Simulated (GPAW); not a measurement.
# InAg3 (Pm-3m) in GPAW: notebook

The runs below take InAg3 through band structure, equation of state, with PBEsol, LDA.

All numbers are computed with GPAW 26.7.0; they aren't measurements. Logs are shortened: lines on timing, memory, paths and dates and some standing lists are left out, and cuts for length are marked. The log counts tension as positive stress, the text compression.

## (1) The structure

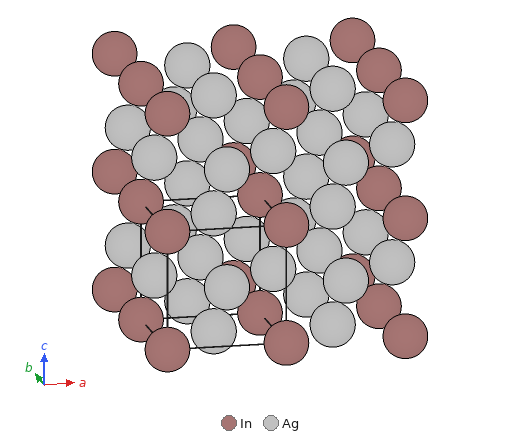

The structure, seen slightly off an axis (indium brown, silver light grey).

## (2) Band structure, PBEsol

run.py reads:

```python
from ase import Atoms
from ase.dft.bandgap import bandgap
from ase.io import write
from ase.units import GPa
from gpaw import GPAW, PW, setup_paths

setup_paths.insert(0, '.')

atoms = Atoms(['In', 'Ag', 'Ag', 'Ag'],
              cell=[[4.144, 0.0, 0.0],
                    [0.0, 4.144, 0.0],
                    [0.0, 0.0, 4.144]],
              scaled_positions=[[0.0, 0.0, 0.0],
                                [0.5, 0.5, 0.0],
                                [0.5, 0.0, 0.5],
                                [0.0, 0.5, 0.5]],
              pbc=True)

calc = GPAW(mode=PW(600),
            xc='PBEsol',
            kpts={'size': (5, 5, 5), 'gamma': True},
            occupations={'name': 'fermi-dirac', 'width': 0.05},
            nbands=53,
            convergence={'density': 1e-05, 'energy': 1e-05},
            maxiter=150,
            txt='gpaw.txt')
atoms.calc = calc
energy = atoms.get_potential_energy()
forces = atoms.get_forces()
stress = atoms.get_stress()
calc.write('gs.gpw')
write('result.traj', atoms)
print(f'Energy: {energy:.6f} eV')
print('Forces (eV/A):')
print(forces.round(4))
print('Stress (GPa):', (stress / GPa).round(3))
print('Fermi level:', round(calc.get_fermi_level(), 4), 'eV')
print(f'Gap: {bandgap(calc)[0]:.4f} eV, direct: {bandgap(calc, direct=True)[0]:.4f} eV')

path = atoms.cell.bandpath('GXMGRX,MR', npoints=100, eps=1e-4)
bs_calc = calc.fixed_density(kpts=path, symmetry='off', nbands=74,
                             convergence={'bands': 'CBM+6.0', 'eigenstates': 1e-6}, txt='bands.txt')
bs = bs_calc.band_structure()
bs.write('bs.json')
print(f'Gap on the path: {bandgap(bs_calc)[0]:.4f} eV')
```

Potentials or basis: PAW data sets generated in the run's folder for this functional, pw.

Command:

```console
> gpaw-setup -f PBEsol Ag In
> OMP_NUM_THREADS=1 python run.py
```

gpaw.txt:

```text
__  _  _
 | _ |_)|_||  |
 |__||  | ||/\| - 26.7.0

Input parameters:
  mode=PW(ecut=600.0),
  convergence={'density': 1e-05, 'energy': 1e-05},
  kpts=MonkhorstPack(size=(5, 5, 5), gamma=True),
  maxiter=150,
  nbands=53,
  occupations=Occupations(name='fermi-dirac', width=0.05),
  xc=XC(name='PBEsol')

Diagonalizing LCAO Hamiltonian
Converting LCAO to pw mode
    .---------.
   /|         |
  / |         |
 *  |         |
 |Ag|         |
 |  .---------.
 | /  Ag     /
 |/    Ag   /
 In--------*

Atoms  # Å, Bohr magnetons
|   | symbol |        x |        y |        z |    initial magnetic moments |
|---|--------|----------|----------|----------|-----------------------------|
| 0 |     In | 0.000000 | 0.000000 | 0.000000 | ( 0.0000,  0.0000,  0.0000) |
| 1 |     Ag | 2.072000 | 2.072000 | 0.000000 | ( 0.0000,  0.0000,  0.0000) |
| 2 |     Ag | 2.072000 | 0.000000 | 2.072000 | ( 0.0000,  0.0000,  0.0000) |
| 3 |     Ag | 0.000000 | 2.072000 | 2.072000 | ( 0.0000,  0.0000,  0.0000) |

Unit cell  # Å
| periodic |        x |        y |        z |  lengths |    angles |
|----------|----------|----------|----------|----------|-----------|
|      yes | 4.144000 | 0.000000 | 0.000000 | 4.144000 | 90.000000 |
|      yes | 0.000000 | 4.144000 | 0.000000 | 4.144000 | 90.000000 |
|      yes | 0.000000 | 0.000000 | 4.144000 | 4.144000 | 90.000000 |

Number of symmetries: 48
Symmetry operations  # r_c * U_cc + t_c -> r_c
|    | kind |            matrix            |
|----|------|------------------------------|
|  0 |  E   |  1, 0, 0,  0, 1, 0,  0, 0, 1 |
|  1 |  σ   |  1, 0, 0,  0, 1, 0,  0, 0,-1 |
|  2 |  σ   |  1, 0, 0,  0, 0, 1,  0, 1, 0 |
|  3 |  C4  |  1, 0, 0,  0, 0, 1,  0,-1, 0 |
|  4 |  C4  |  1, 0, 0,  0, 0,-1,  0, 1, 0 |
|  5 |  σ   |  1, 0, 0,  0, 0,-1,  0,-1, 0 |
|  6 |  σ   |  1, 0, 0,  0,-1, 0,  0, 0, 1 |
|  7 |  C2  |  1, 0, 0,  0,-1, 0,  0, 0,-1 |
|  8 |  σ   |  0, 1, 0,  1, 0, 0,  0, 0, 1 |
|  9 |  C2  |  0, 1, 0,  1, 0, 0,  0, 0,-1 |
| 10 |  C3  |  0, 1, 0,  0, 0, 1,  1, 0, 0 |
| 11 |  S6  |  0, 1, 0,  0, 0, 1, -1, 0, 0 |
| 12 |  S6  |  0, 1, 0,  0, 0,-1,  1, 0, 0 |
| 13 |  C3  |  0, 1, 0,  0, 0,-1, -1, 0, 0 |
| 14 |  C4  |  0, 1, 0, -1, 0, 0,  0, 0, 1 |
| 15 |  S4  |  0, 1, 0, -1, 0, 0,  0, 0,-1 |
| 16 |  C3  |  0, 0, 1,  1, 0, 0,  0, 1, 0 |
| 17 |  S6  |  0, 0, 1,  1, 0, 0,  0,-1, 0 |
| 18 |  σ   |  0, 0, 1,  0, 1, 0,  1, 0, 0 |
| 19 |  C4  |  0, 0, 1,  0, 1, 0, -1, 0, 0 |
| 20 |  C2  |  0, 0, 1,  0,-1, 0,  1, 0, 0 |
| 21 |  S4  |  0, 0, 1,  0,-1, 0, -1, 0, 0 |
| 22 |  S6  |  0, 0, 1, -1, 0, 0,  0, 1, 0 |
| 23 |  C3  |  0, 0, 1, -1, 0, 0,  0,-1, 0 |
| 24 |  S6  |  0, 0,-1,  1, 0, 0,  0, 1, 0 |
| 25 |  C3  |  0, 0,-1,  1, 0, 0,  0,-1, 0 |
| 26 |  C4  |  0, 0,-1,  0, 1, 0,  1, 0, 0 |
| 27 |  σ   |  0, 0,-1,  0, 1, 0, -1, 0, 0 |
| 28 |  S4  |  0, 0,-1,  0,-1, 0,  1, 0, 0 |
| 29 |  C2  |  0, 0,-1,  0,-1, 0, -1, 0, 0 |
| 30 |  C3  |  0, 0,-1, -1, 0, 0,  0, 1, 0 |
| 31 |  S6  |  0, 0,-1, -1, 0, 0,  0,-1, 0 |
| 32 |  C4  |  0,-1, 0,  1, 0, 0,  0, 0, 1 |
| 33 |  S4  |  0,-1, 0,  1, 0, 0,  0, 0,-1 |
| 34 |  S6  |  0,-1, 0,  0, 0, 1,  1, 0, 0 |
| 35 |  C3  |  0,-1, 0,  0, 0, 1, -1, 0, 0 |
| 36 |  C3  |  0,-1, 0,  0, 0,-1,  1, 0, 0 |
| 37 |  S6  |  0,-1, 0,  0, 0,-1, -1, 0, 0 |
| 38 |  σ   |  0,-1, 0, -1, 0, 0,  0, 0, 1 |
| 39 |  C2  |  0,-1, 0, -1, 0, 0,  0, 0,-1 |
| 40 |  σ   | -1, 0, 0,  0, 1, 0,  0, 0, 1 |
| 41 |  C2  | -1, 0, 0,  0, 1, 0,  0, 0,-1 |
| 42 |  C2  | -1, 0, 0,  0, 0, 1,  0, 1, 0 |
| 43 |  S4  | -1, 0, 0,  0, 0, 1,  0,-1, 0 |
| 44 |  S4  | -1, 0, 0,  0, 0,-1,  0, 1, 0 |
| 45 |  C2  | -1, 0, 0,  0, 0,-1,  0,-1, 0 |
| 46 |  C2  | -1, 0, 0,  0,-1, 0,  0, 0, 1 |
| 47 |  i   | -1, 0, 0,  0,-1, 0,  0, 0,-1 |

BZ-sampling:
  Number of BZ points: 125
  Number of IBZ points: 10

  Monkhorst-Pack size: [5, 5, 5]
  Monkhorst-Pack shift: [0, 0, 0]

K-points  # in reciprocal-cell coordinates
|   |                                coordinates |     weight |
|---|--------------------------------------------|------------|
| 0 | (  0.00000000,   0.00000000,   0.00000000) | 0.00800000 |
| 1 | (  0.20000000,   0.00000000,   0.00000000) | 0.04800000 |
| 2 | (  0.20000000,   0.20000000,   0.00000000) | 0.09600000 |
| 3 | (  0.20000000,   0.20000000,   0.20000000) | 0.06400000 |
| 4 | (  0.40000000,   0.00000000,   0.00000000) | 0.04800000 |
| 5 | (  0.40000000,   0.20000000,   0.00000000) | 0.19200000 |
| 6 | (  0.40000000,   0.20000000,   0.20000000) | 0.19200000 |
| 7 | (  0.40000000,   0.40000000,   0.00000000) | 0.09600000 |
| 8 | (  0.40000000,   0.40000000,   0.20000000) | 0.19200000 |
| 9 | (  0.40000000,   0.40000000,   0.40000000) | 0.06400000 |

Plane wave coefficients: 2393
Cutoff: 600.0 eV

Spin-components: 1 (collinear spins)
Bands:           53
Projectors:      24
Spin-degeneracy: 2
Datatype:        complex128

Parallelization:
  kpt:    1
  domain: 1
  band:   1

Density:
  Valence electrons: 64.0
  Components: 1
  Grid points: [24 24 24]
  Charge: 0.0  # |e|

Potential:
  Grid points: [24 24 24]

species:
  In:
    name:    Indium
    Z:       49.0
    valence: 13
    core:    36
    charge:  0.0  # [|e|]
    compensation charges:
      type: gauss
      rc: 0.36  # [Å]
      lmax: 2
    cutoffs:
      filter: 2.09  # [Å]
      core: 2.48  # [Å]
    projectors
    | kind |    occ | energy [eV] | rcut [Å] |
    |------|--------|-------------|----------|
    |   5s |  2.000 |      -8.248 |    1.185 |
    |   5p |  1.000 |      -2.521 |    1.244 |
    |   4d | 10.000 |     -18.596 |    1.148 |
    |    s |        |      18.964 |    1.185 |
    |    p |        |      24.691 |    1.244 |
    |    d |        |       8.615 |    1.148 |

    Using partial waves for In as LCAO basis

  Ag:
    name:    Silver
    Z:       47.0
    valence: 17
    core:    30
    charge:  0.0  # [|e|]
    compensation charges:
      type: gauss
      rc: 0.40  # [Å]
      lmax: 2
    cutoffs:
      filter: 2.35  # [Å]
      core: 2.19  # [Å]
    projectors
    | kind |    occ | energy [eV] | rcut [Å] |
    |------|--------|-------------|----------|
    |   5s |  1.000 |      -4.417 |    1.286 |
    |   4p |  6.000 |     -58.524 |    1.328 |
    |   5p |  0.000 |      -0.670 |    1.328 |
    |   4d | 10.000 |      -7.455 |    1.180 |
    |    s |        |      22.795 |    1.286 |
    |    d |        |      19.756 |    1.180 |

    Using partial waves for Ag as LCAO basis

Reference energy: -593489.511954  # eV

eigensolver:
  PPCG
  Converge bands: occupied
  niter=2

density mixing:
  MSR1-Mixer
  Pratt-step length: 0.05
  Maximum mixing coefficient: 0.75
  Old densities: 10
  SVD Regularization: 0.005
  Good broyden scale: 1.0
  Trust region scale: 1.0
  Backstep threshold: 4.0
  History deletion threshold: 6.0
  Fourier metric: weight=20.0, sigma=0.015

occupation numbers:
  Fermi-Dirac:
    width: 0.0500  # eV

poisson solver:
  ecut: 4800.0  # eV

xc functional:
  name: PBEsol with 2 nearest neighbor stencil

convergence criteria:
[... 6 lines left out ...]
|iter     | |      energy | eigst |  dens |
|---------|-|-------------|-------|-------|
|iter:   1| |  -14.845931 | +0.13 |       |
|iter:   2| |  -14.700391 | -2.07 | -1.31 |
|iter:   3| |  -18.010745 | -1.43 | -1.32 |
|iter:   4| |  -13.987710 | -2.19 | -1.13 |
|iter:   5| |  -13.755206 | -2.91 | -1.74 |
|iter:   6| |  -13.755192 | -4.56 | -2.86 |
|iter:   7| |  -13.755194c| -5.82 | -3.63 |
|iter:   8| |  -13.755201c| -6.73 | -4.23 |
|iter:   9| |  -13.755201c| -7.63c| -4.67 |
|iter:  10| |  -13.755201c| -7.95c| -5.22c|

Converged in 10 steps
Energy contributions relative to reference atoms: (reference = -593489.511954)

Energy contributions:
  Kinetic:           1.620308
  Coulomb:          -3.828787
  Zero:              0.722043
  External:          0.000000
  Xc:              -12.262670
  Entropy:          -0.012191
  Spinorbit:         0.000000
  ----------------------------
  Free energy:     -13.761297
  Extrapolated:    -13.755201

dipole moment: (-26.973610, -26.973610, -26.973610)  # |e|*Ang

Fermi level: 8.965
Eigenvalues  # (at kpt = [0.000, 0.000, 0.000])
| band index |      eig [eV] | occ [0-2] |
|------------|---------------|-----------|
|          0 |       -47.028 |     2.000 |
|        ... |               |           |
|         25 |         5.011 |     2.000 |
|         26 |         5.330 |     2.000 |
|         27 |         5.643 |     2.000 |
|         28 |         5.643 |     2.000 |
|         29 |         5.643 |     2.000 |
|         30 |         8.552 |     1.999 |
[... 8 lines left out ...]
|         39 |        18.181 |     0.000 |
|         40 |        18.181 |     0.000 |
|        ... |               |           |
|         52 |        31.535 |     0.000 |

No gap
No difference between direct/indirect transitions

Forces  # eV/Ang
|        x |        y |        z |
|----------|----------|----------|
| -0.00000 | -0.00000 | -0.00000 |  # In   0
| -0.00000 |  0.00000 |  0.00000 |  # Ag   1
|  0.00000 |  0.00000 |  0.00000 |  # Ag   2
|  0.00000 |  0.00000 |  0.00000 |  # Ag   3

Stress tensor  # eV/Ang^3
|         x |         y |        z |
|-----------|-----------|----------|
|  0.004099 | -0.000000 | 0.000000 |
| -0.000000 |  0.004099 | 0.000000 |
|  0.000000 |  0.000000 | 0.004099 |

# Writing to gs.gpw (mode='')
```

Wall time 2.8 min (1 thread of Arm Neoverse V2, shared host); peak memory 0.55 GiB.

Results:

```yaml
Free_energy: -13.7613 eV
Pressure: -0.7 GPa
Band_gap_along_the_path: none (metal or under the smearing width)
```

Levels at the corners of the path, in eV from the Fermi level:
```tsv
point	band 29	band 30	band 31	band 32	band 33	band 34	band 35	band 36	band 37	band 38
Γ	-3.32	-3.32	-0.41	-0.41	-0.41	2.98	4.70	4.70	8.03	8.03
X	-4.36	-3.93	-3.32	3.14	3.14	3.30	4.21	4.21	5.60	5.71
M	-4.26	-3.22	-2.66	-1.77	-1.77	5.48	5.49	6.91	6.91	7.31
Γ	-3.32	-3.32	-0.41	-0.41	-0.41	2.98	4.70	4.70	8.03	8.03
R	-3.55	-2.51	-2.51	-2.51	-0.95	-0.46	1.90	1.90	1.90	13.45
X	-4.36	-3.93	-3.32	3.14	3.14	3.30	4.21	4.21	5.60	5.71
M	-4.26	-3.22	-2.66	-1.77	-1.77	5.48	5.49	6.91	6.91	7.31
R	-3.55	-2.51	-2.51	-2.51	-0.95	-0.46	1.90	1.90	1.90	13.45
```

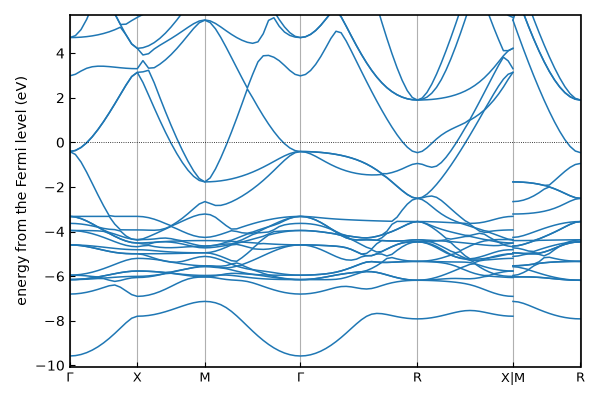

Bands along the path. Deeper bands lie below the picture.

Caveat: spin-orbit coupling is left out, which moves the levels of the heavy elements.

[end of part 1 of 2]
